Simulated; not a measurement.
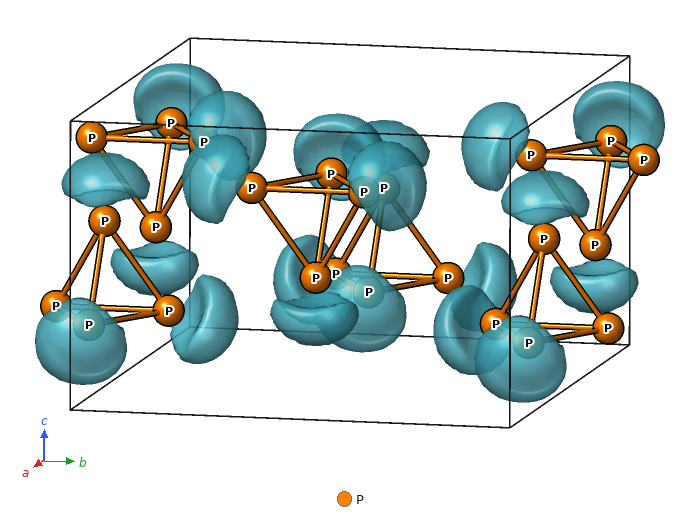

Figure. P. Isosurface of the electron localisation function at 0.9 (cyan), seen slightly off an axis. Core shells and regions of very low density are left out. Sticks mark near contacts.

Space group C2/m; a cell that goes back to a database of computed crystals (as listed there, or changed since), not necessarily the ambient phase.

Theory: DFT r2SCAN, scalar-relativistic, plane waves, PAW.

In a PAW calculation such maps are meaningful between the atoms, not at the nuclei.

> Identify the bonds, lone pairs and shells in this picture.

The ELF exceeds this value in 16 lobes on P, pointing away from the bonds (lone pairs), counted in one cell of 16 atoms. Any copies at cell faces, edges or corners count once. Along the contacts the grid gives the following. P–P (2.19 Å): the ELF peaks at about 0.75 between the atoms.

> Does the calculation make it a metal, or give it a gap?

It is gapped, with a Kohn–Sham gap of 3.3 eV at the computed k-points (the band edges may lie off the mesh, which would make the gap smaller).

The r2SCAN single point behind this (8 atoms in its input) took 11 s of wall time on 2 threads of AMD EPYC 7R32 (Zen 2), with a peak memory of 0.99 GiB. Command: `dft run input.yaml --threads 2 --pin off --max-ram 5120MiB --backend cpu --events-out ev --progress --plain --runs-dir out`. The host was shared, so the time is rough. The program was a development build.
